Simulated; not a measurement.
**Ti$_{6}$H$_{2}$O$_{13}$: geometry relaxation (part 4 of 4)**

Ti$_{6}$H$_{2}$O$_{13}$ (slab, 21 atoms in the cell); DFT PBE+D3(BJ), scalar-relativistic, plane waves, PAW, no spin polarisation; cutoff 420 eV, 8×5×1 k-mesh, Gaussian smearing of 0.05 eV. The structure derives from an entry of the Crystallography Open Database. The input holds or restrains some coordinates.

Geometry of the input (Å; fractional positions):
```
3.7874  0.0000  0.0000
-1.8937  5.1467  0.0000
0.0000  0.0000  28.7695
O  0.3153  0.6306  0.2955
Ti 0.1354  0.2708  0.3209
O  0.5992  0.1983  0.3261
O  0.9554  0.9109  0.3464
Ti 0.4192  0.8384  0.3515
O  0.2393  0.4786  0.3770
O  0.4507  0.9014  0.4179
Ti 0.2708  0.5415  0.4433
O  0.7345  0.4691  0.4485
O  0.0906  0.1812  0.4683
Ti 0.5496  0.0991  0.4727
O  0.3784  0.7568  0.5003
O  0.5971  0.1942  0.5391
Ti 0.4142  0.8284  0.5715
O  0.8775  0.7551  0.5720
O  0.2369  0.4737  0.5998
Ti 0.6857  0.3713  0.5922
O  0.5290  0.0581  0.6216
O  0.1073  0.7147  0.6501
H  0.3044  0.6636  0.6633
H  0.1453  0.8829  0.6633
```

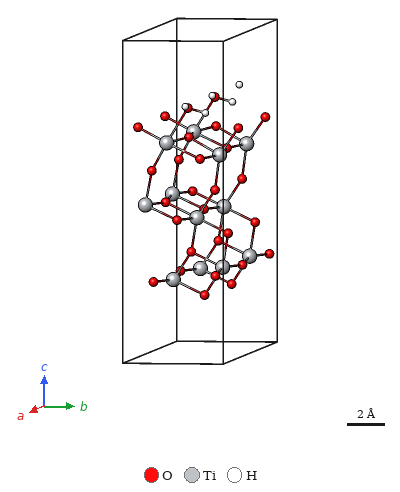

Figure 1. The geometry at step 13 of the log (ball-and-stick view of the 2 × 1 repeat of the cell, with the vacuum cut short, seen slightly off an axis).

## Trajectory as extended XYZ, continued
```
21
Lattice="3.7874 0.0000 0.0000 -1.8937 5.1467 0.0000 0.0000 0.0000 28.7695" Properties=species:S:1:pos:R:3:forces:R:3 step=8 energy=-22433.76211
O     0.0000    3.2456    8.5000   -0.0010  -1.8478   1.0161
Ti    0.0000    1.3935    9.2329    0.0007   3.7903   1.7161
O     1.8937    1.0206    9.3804    0.0002   0.3000  -1.1022
O     1.8937    4.6882    9.9657   -0.0001   0.4042  -0.1211
Ti    0.0000    4.3153   10.1133    0.0017  -1.5408  -1.7225
O     0.0000    2.4632   10.8462    0.0063  -1.0490  -0.4209
O     0.0000    4.6391   12.0217    0.0098  -0.0926  -0.0263
Ti    0.0000    2.7870   12.7546    0.0206   0.0064   0.7389
O     1.8937    2.4141   12.9021    0.1367   0.1677  -0.1086
O     0.0102    0.9354   13.4736    0.0177  -0.0064   0.0124
Ti    1.9019    0.5235   13.6109   -0.0077   0.0904  -0.0296
O     0.0340    3.8997   14.3837   -0.0140   0.0107   0.0579
O     1.9682    1.0155   15.5239   -0.0251  -0.1233  -0.1066
Ti    0.0835    4.2858   16.3707    0.0355  -0.0123  -0.0405
O     1.9743    3.9173   16.4160   -0.0486   0.0107   0.0549
O     0.0924    2.4378   17.1633   -0.0318   0.0331  -0.0008
Ti    1.9690    1.9360   17.0972   -0.0577  -0.0495   0.0666
O     1.9567    0.2843   17.9007    0.0140  -0.0492   0.0016
O    -1.6803    3.0813   19.1763    0.3622  -0.0497   0.0543
H    -0.7659    2.8589   19.4606   -0.3483   0.0654  -0.0606
H    -1.5901    4.0164   18.8874   -0.0716  -0.0579   0.0213
21
Lattice="3.7874 0.0000 0.0000 -1.8937 5.1467 0.0000 0.0000 0.0000 28.7695" Properties=species:S:1:pos:R:3:forces:R:3 step=9 energy=-22433.77812
O     0.0000    3.2456    8.5000   -0.0006  -1.8448   1.0165
Ti    0.0000    1.3935    9.2329    0.0003   3.7924   1.7170
O     1.8937    1.0206    9.3804    0.0001   0.2996  -1.1020
O     1.8937    4.6882    9.9657    0.0000   0.4031  -0.1200
Ti    0.0000    4.3153   10.1133    0.0012  -1.5442  -1.7262
O     0.0000    2.4632   10.8462    0.0037  -1.0542  -0.4358
O     0.0000    4.6391   12.0217    0.0077  -0.1045   0.0141
Ti    0.0000    2.7870   12.7546    0.0123  -0.0180   0.7327
O     1.8937    2.4141   12.9021    0.0790   0.1191  -0.0943
O     0.0061    0.9349   13.4757    0.0136  -0.0072   0.0049
Ti    1.8962    0.5239   13.6118    0.0013   0.0875   0.0204
O     0.0195    3.8883   14.3848   -0.0066  -0.0043  -0.0233
O     1.9443    0.9812   15.5264   -0.0318  -0.0196   0.0310
Ti    0.0592    4.2468   16.3649    0.0061  -0.0064   0.0174
O     1.9450    3.8795   16.4284   -0.0609  -0.0258   0.0138
O     0.0566    2.4019   17.1718   -0.0221  -0.0045   0.0350
Ti    1.9320    1.8936   17.1136   -0.0371  -0.0815  -0.0713
O     1.9304    0.2374   17.9042    0.0449   0.0379   0.0123
O    -1.7621    2.9946   19.2016    0.2976   0.2043   0.0078
H    -0.8302    2.8275   19.4598   -0.2636   0.0527  -0.0338
H    -1.7595    3.9542   18.9737   -0.0438  -0.2812  -0.0161
21
Lattice="3.7874 0.0000 0.0000 -1.8937 5.1467 0.0000 0.0000 0.0000 28.7695" Properties=species:S:1:pos:R:3:forces:R:3 step=10 energy=-22433.78848
O     0.0000    3.2456    8.5000   -0.0001  -1.8433   1.0170
Ti    0.0000    1.3935    9.2329   -0.0003   3.7937   1.7166
O     1.8937    1.0206    9.3804    0.0001   0.2995  -1.1018
O     1.8937    4.6882    9.9657    0.0000   0.4025  -0.1197
Ti    0.0000    4.3153   10.1133    0.0006  -1.5442  -1.7248
O     0.0000    2.4632   10.8462    0.0000  -1.0621  -0.4472
O     0.0000    4.6391   12.0217    0.0052  -0.0978   0.0929
Ti    0.0000    2.7870   12.7546    0.0035  -0.0350   0.6955
O     1.8937    2.4141   12.9021    0.0074   0.0524  -0.0680
O     0.0013    0.9343   13.4803    0.0001  -0.0132   0.0142
Ti    1.8887    0.5239   13.6167    0.0150   0.0630  -0.0194
O     0.0010    3.8759   14.3843   -0.0019  -0.0050  -0.0311
O     1.9137    0.9433   15.5335   -0.0393  -0.0016   0.0221
Ti    0.0231    4.2032   16.3641   -0.0075  -0.0412   0.0082
O     1.9026    3.8332   16.4376   -0.0178  -0.0011  -0.0095
O     0.0108    2.3566   17.1813    0.0312   0.0277  -0.0083
Ti    1.8863    1.8431   17.1268    0.0019  -0.0443  -0.0163
O     1.8994    0.1885   17.9122    0.0363  -0.0283  -0.0416
O    -1.8369    2.9303   19.1867    0.2448   0.3891  -0.0357
H    -0.8968    2.8535   19.4597   -0.2971   0.0367  -0.0758
H    -1.9173    3.8748   18.9017    0.0193  -0.3468   0.1330
21
Lattice="3.7874 0.0000 0.0000 -1.8937 5.1467 0.0000 0.0000 0.0000 28.7695" Properties=species:S:1:pos:R:3:forces:R:3 step=11 energy=-22433.79607
O     0.0000    3.2456    8.5000   -0.0002  -1.8456   1.0172
Ti    0.0000    1.3935    9.2329   -0.0002   3.7947   1.7146
O     1.8937    1.0206    9.3804    0.0001   0.2999  -1.1014
O     1.8937    4.6882    9.9657    0.0000   0.4030  -0.1199
Ti    0.0000    4.3153   10.1133    0.0006  -1.5416  -1.7228
O     0.0000    2.4632   10.8462    0.0005  -1.0645  -0.4503
O     0.0000    4.6391   12.0217    0.0026  -0.0923   0.0953
Ti    0.0000    2.7870   12.7546    0.0038  -0.0179   0.6886
O     1.8937    2.4141   12.9021    0.0101   0.0417  -0.0706
O     0.0012    0.9337   13.4813   -0.0013   0.0014   0.0052
Ti    1.8896    0.5276   13.6156    0.0123   0.0268   0.0234
O     0.0024    3.8739   14.3815    0.0067  -0.0095  -0.0498
O     1.9101    0.9367   15.5350   -0.0342   0.0165  -0.0017
Ti    0.0289    4.1877   16.3576   -0.0116   0.0444   0.0104
O     1.9073    3.8213   16.4287   -0.0047  -0.0177  -0.0262
O     0.0155    2.3502   17.1838   -0.0036  -0.0026   0.0177
Ti    1.8907    1.8335   17.1312    0.0221  -0.0955  -0.0369
O     1.9219    0.1735   17.9077    0.0235   0.0001  -0.0056
O    -1.8629    2.9530   19.1775    0.1746   0.2096  -0.0296
H    -0.9155    2.9462   19.4281   -0.2250   0.0272  -0.0338
H    -2.0240    3.8833   18.8933    0.0258  -0.1799   0.0766
21
Lattice="3.7874 0.0000 0.0000 -1.8937 5.1467 0.0000 0.0000 0.0000 28.7695" Properties=species:S:1:pos:R:3:forces:R:3 step=12 energy=-22433.80359
O     0.0000    3.2456    8.5000   -0.0002  -1.8461   1.0166
Ti    0.0000    1.3935    9.2329    0.0000   3.7952   1.7124
O     1.8937    1.0206    9.3804    0.0000   0.3002  -1.1011
O     1.8937    4.6882    9.9657   -0.0002   0.4026  -0.1201
Ti    0.0000    4.3153   10.1133    0.0003  -1.5379  -1.7213
O     0.0000    2.4632   10.8462    0.0010  -1.0672  -0.4583
O     0.0000    4.6391   12.0217   -0.0040  -0.0765   0.0934
Ti    0.0000    2.7870   12.7546    0.0027  -0.0094   0.6312
O     1.8937    2.4141   12.9021    0.0028   0.0149  -0.0701
O     0.0001    0.9337   13.4833   -0.0078   0.0083   0.0022
Ti    1.8897    0.5324   13.6148    0.0110  -0.0204  -0.0525
O     0.0029    3.8694   14.3723    0.0137  -0.0048   0.0102
O     1.8953    0.9215   15.5325   -0.0224   0.0198   0.0494
Ti    0.0287    4.1620   16.3451   -0.0152  -0.0125  -0.0138
O     1.9054    3.7946   16.4049    0.0127  -0.0164  -0.0408
O     0.0110    2.3306   17.1867   -0.0414  -0.0093  -0.0141
Ti    1.8885    1.8075   17.1317    0.0529   0.0751   0.0428
O     1.9493    0.1455   17.9008   -0.0108   0.0103   0.0402
O    -1.9358    3.0118   19.1515    0.2420   0.1440   0.0275
H    -0.9999    3.0926   19.4317   -0.2592   0.0118  -0.0760
H    -2.1795    3.9230   18.8609    0.0232  -0.1827   0.0414
21
Lattice="3.7874 0.0000 0.0000 -1.8937 5.1467 0.0000 0.0000 0.0000 28.7695" Properties=species:S:1:pos:R:3:forces:R:3 step=13 energy=-22433.79801 accepted=F
O     0.0000    3.2456    8.5000   -0.0004  -1.8468   1.0161
Ti    0.0000    1.3935    9.2329    0.0001   3.7947   1.7107
O     1.8937    1.0206    9.3804    0.0000   0.3004  -1.1010
O     1.8937    4.6882    9.9657   -0.0003   0.4026  -0.1207
Ti    0.0000    4.3153   10.1133    0.0001  -1.5343  -1.7192
O     0.0000    2.4632   10.8462    0.0020  -1.0684  -0.4592
O     0.0000    4.6391   12.0217   -0.0112  -0.0555   0.1016
Ti    0.0000    2.7870   12.7546    0.0022   0.0145   0.6211
O     1.8937    2.4141   12.9021    0.0010   0.0067  -0.0750
O    -0.0011    0.9346   13.4854   -0.0068   0.0099  -0.0020
Ti    1.8901    0.5363   13.6142    0.0101  -0.0617   0.0030
O     0.0061    3.8684   14.3685    0.0102   0.0134   0.0082
O     1.8837    0.9183   15.5379    0.0000  -0.0168   0.0169
Ti    0.0295    4.1500   16.3385   -0.0213   0.0339  -0.0254
O     1.9064    3.7808   16.3845    0.0044  -0.0249  -0.0083
O     0.0086    2.3246   17.1916   -0.0021   0.0174   0.0066
Ti    1.8909    1.7995   17.1413    0.0701   0.0716   0.0683
O     1.9672    0.1331   17.9044   -0.0157  -0.0699   0.0262
O    -1.9563    3.0270   19.1441    0.3348   0.6505  -0.0142
H    -1.0279    3.2706   19.3880   -0.7071  -0.1322  -0.2089
H    -2.3718    3.8936   18.8663    0.3303  -0.5054   0.1550
21
Lattice="3.7874 0.0000 0.0000 -1.8937 5.1467 0.0000 0.0000 0.0000 28.7695" Properties=species:S:1:pos:R:3:forces:R:3 step=14 energy=-22433.80700
O     0.0000    3.2456    8.5000   -0.0005  -1.8465   1.0163
Ti    0.0000    1.3935    9.2329    0.0003   3.7942   1.7117
O     1.8937    1.0206    9.3804    0.0000   0.3002  -1.1012
O     1.8937    4.6882    9.9657   -0.0003   0.4028  -0.1208
Ti    0.0000    4.3153   10.1133    0.0002  -1.5357  -1.7197
O     0.0000    2.4632   10.8462    0.0029  -1.0676  -0.4523
O     0.0000    4.6391   12.0217   -0.0114  -0.0579   0.1009
Ti    0.0000    2.7870   12.7546    0.0040   0.0007   0.6568
O     1.8937    2.4141   12.9021    0.0155   0.0247  -0.0784
O    -0.0003    0.9359   13.4885   -0.0046   0.0088  -0.0161
Ti    1.8913    0.5331   13.6151    0.0087  -0.0059   0.0940
O     0.0105    3.8729   14.3729   -0.0010  -0.0300  -0.0835
O     1.8885    0.9224   15.5436    0.0125   0.0043  -0.0448
Ti    0.0345    4.1622   16.3397   -0.0324   0.0024   0.0551
O     1.9113    3.7902   16.3982    0.0109  -0.0107  -0.0256
O     0.0152    2.3336   17.1906    0.0042  -0.0396   0.0178
Ti    1.9043    1.8066   17.1503    0.0101  -0.0323  -0.0379
O     1.9652    0.1355   17.9084    0.0005   0.0540   0.0068
O    -1.9517    3.0204   19.1407    0.1067   0.1137  -0.0115
H    -1.0330    3.1841   19.4299   -0.1117  -0.0226  -0.0503
H    -2.2557    3.8988   18.8102   -0.0147  -0.0572   0.0829
21
Lattice="3.7874 0.0000 0.0000 -1.8937 5.1467 0.0000 0.0000 0.0000 28.7695" Properties=species:S:1:pos:R:3:forces:R:3 step=15 energy=-22433.81019
O     0.0000    3.2456    8.5000   -0.0005  -1.8463   1.0160
Ti    0.0000    1.3935    9.2329    0.0003   3.7940   1.7116
O     1.8937    1.0206    9.3804    0.0000   0.3002  -1.1014
O     1.8937    4.6882    9.9657   -0.0003   0.4027  -0.1209
Ti    0.0000    4.3153   10.1133    0.0002  -1.5347  -1.7185
O     0.0000    2.4632   10.8462    0.0030  -1.0683  -0.4540
O     0.0000    4.6391   12.0217   -0.0120  -0.0459   0.1166
Ti    0.0000    2.7870   12.7546    0.0034  -0.0135   0.6041
O     1.8937    2.4141   12.9021    0.0167   0.0045  -0.0689
O    -0.0003    0.9359   13.4890   -0.0048  -0.0039  -0.0001
Ti    1.8921    0.5325   13.6175    0.0067   0.0029  -0.0124
O     0.0109    3.8704   14.3690   -0.0046   0.0068   0.0362
O     1.8867    0.9204   15.5434    0.0116  -0.0061   0.0235
Ti    0.0310    4.1590   16.3397   -0.0294  -0.0008  -0.0154
O     1.9090    3.7850   16.3897    0.0295   0.0017  -0.0285
O     0.0143    2.3303   17.1930   -0.0177  -0.0051   0.0146
Ti    1.9054    1.8055   17.1499    0.0013   0.0290  -0.0107
O     1.9671    0.1361   17.9105    0.0078  -0.0298   0.0090
O    -1.9643    3.0418   19.1320    0.1088   0.2634  -0.0089
H    -1.0474    3.2703   19.3883   -0.2202  -0.0436  -0.0686
H    -2.3504    3.9056   18.8362    0.0997  -0.2069   0.0761
21
Lattice="3.7874 0.0000 0.0000 -1.8937 5.1467 0.0000 0.0000 0.0000 28.7695" Properties=species:S:1:pos:R:3:forces:R:3 step=16 energy=-22433.80991 accepted=F
O     0.0000    3.2456    8.5000   -0.0005  -1.8469   1.0158
Ti    0.0000    1.3935    9.2329    0.0004   3.7934   1.7105
O     1.8937    1.0206    9.3804    0.0000   0.3003  -1.1014
O     1.8937    4.6882    9.9657   -0.0003   0.4028  -0.1216
Ti    0.0000    4.3153   10.1133    0.0001  -1.5319  -1.7157
O     0.0000    2.4632   10.8462    0.0031  -1.0699  -0.4523
O     0.0000    4.6391   12.0217   -0.0120  -0.0325   0.1341
Ti    0.0000    2.7870   12.7546    0.0030  -0.0058   0.5894
O     1.8937    2.4141   12.9021    0.0209  -0.0076  -0.0631
O     0.0000    0.9360   13.4918   -0.0085   0.0013  -0.0001
Ti    1.8936    0.5335   13.6191    0.0035  -0.0080  -0.0044
O     0.0113    3.8699   14.3672   -0.0036  -0.0069   0.0109
O     1.8851    0.9114   15.5496    0.0029   0.0280  -0.0365
Ti    0.0282    4.1546   16.3348   -0.0206  -0.0213   0.1047
O     1.9087    3.7722   16.3824    0.0287   0.0012  -0.0439
O     0.0121    2.3259   17.2096   -0.0149   0.0038  -0.0449
Ti    1.9034    1.8018   17.1564    0.0047   0.0098   0.0999
O     1.9734    0.1253   17.9117   -0.0186   0.0203  -0.0445
O    -1.9705    3.0745   19.1396    0.0078   0.0802  -0.1297
H    -1.0498    3.3147   19.3541   -0.0645   0.0169   0.0128
H    -2.3709    3.9238   18.8266    0.0685  -0.1269   0.0797
21
Lattice="3.7874 0.0000 0.0000 -1.8937 5.1467 0.0000 0.0000 0.0000 28.7695" Properties=species:S:1:pos:R:3:forces:R:3 step=17 energy=-22433.81205
O     0.0000    3.2456    8.5000   -0.0004  -1.8468   1.0161
Ti    0.0000    1.3935    9.2329    0.0003   3.7937   1.7111
O     1.8937    1.0206    9.3804    0.0000   0.3003  -1.1014
O     1.8937    4.6882    9.9657   -0.0003   0.4029  -0.1214
Ti    0.0000    4.3153   10.1133    0.0001  -1.5335  -1.7167
O     0.0000    2.4632   10.8462    0.0027  -1.0692  -0.4520
O     0.0000    4.6391   12.0217   -0.0115  -0.0425   0.1261
Ti    0.0000    2.7870   12.7546    0.0028  -0.0041   0.6112
O     1.8937    2.4141   12.9021    0.0134   0.0019  -0.0671
O    -0.0005    0.9358   13.4901   -0.0026   0.0014  -0.0022
Ti    1.8927    0.5330   13.6181    0.0045  -0.0082   0.0072
O     0.0096    3.8705   14.3697   -0.0005  -0.0008  -0.0138
O     1.8861    0.9172   15.5463    0.0027   0.0138  -0.0043
Ti    0.0277    4.1582   16.3379   -0.0249  -0.0099   0.0172
O     1.9082    3.7795   16.3825    0.0098  -0.0023  -0.0112
O     0.0106    2.3289   17.1994    0.0088   0.0009   0.0029
Ti    1.9020    1.8056   17.1530    0.0069   0.0031  -0.0038
O     1.9668    0.1319   17.9102   -0.0024  -0.0047   0.0094
O    -1.9658    3.0526   19.1305   -0.0186   0.0209  -0.0100
H    -1.0536    3.2924   19.3736    0.0013   0.0037  -0.0010
H    -2.3651    3.9062   18.8404    0.0080  -0.0206   0.0039
```

## Key numbers

```tsv
quantity	value
outcome	converged under the restraints of the input
electrons treated	152
free energy	−22433.8121 eV
vacuum level above the Fermi level, top face	5.35 eV
vacuum level above the Fermi level, bottom face	5.72 eV
Fermi energy	−0.163 eV
gap on the k-point mesh	1.98 eV
final volume	560.79 Å³
vacuum level above the Fermi level (upper face)	5.35 eV
largest force (length of the vector) at the end, held atoms and coordinates included	4.162 eV/Å
hardware	8 threads of Intel Xeon @ 2.50GHz (Skylake/Cascade Lake), 32 GiB of memory available, shared host
wall time	7.9 min (CPU time 59 min)
peak memory	2.8 GiB
```

The program warns: the exchange-correlation potential is rough where the density is thin.
